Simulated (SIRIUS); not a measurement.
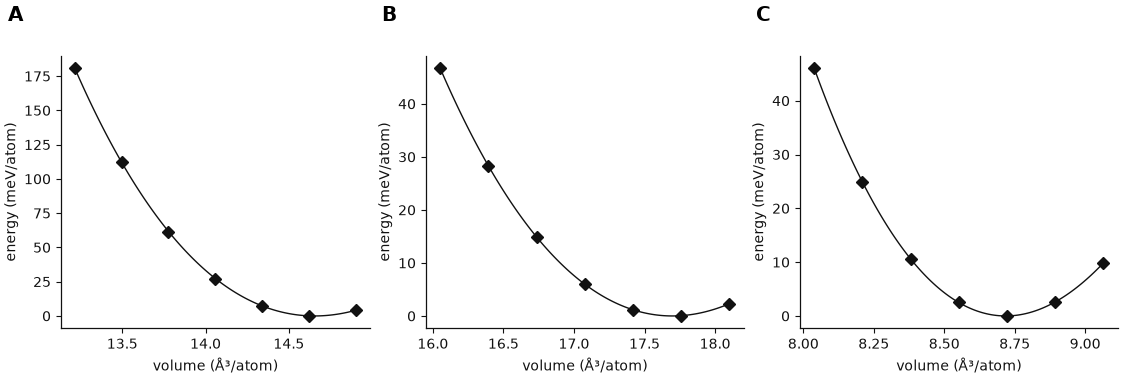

Each panel shows the energy against volume for one of these solids: Ir, Fm-3m (No. 225); ScAl₃, Pm-3m (No. 221); TiB₂, P6/mmm (No. 191).

Method: all-electron LAPW DFT, no spin polarisation; energies at scaled volumes of the given cell, shape and fractions fixed, counted from the fit's minimum, third-order Birch-Murnaghan fit (SIRIUS 7.12.0). Level: RPBE.

Q: Which panel belongs to which solid?

A: A is Ir (energy from 0 meV/atom to 181 meV/atom, V0 14.65 Å³/atom, B0 332 GPa); B is ScAl₃ (energy from 0.06 meV/atom to 46.69 meV/atom, V0 17.7 Å³/atom, B0 83.1 GPa); C is TiB₂ (energy from 0.03 meV/atom to 46.01 meV/atom, V0 8.718 Å³/atom, B0 244 GPa).

For TiB₂, limits of the calculation: the atomic fractions, and in a volume scan the shape, are frozen while scaling, which makes layered, chain and framework solids too stiff.

Timing: 3 timed runs behind this (RPBE equation of state) took 6.2 to 12 min of wall time each, on one thread of various Arm Neoverse and Intel Xeon processors. The hosts were shared with other jobs, which can slow a run.
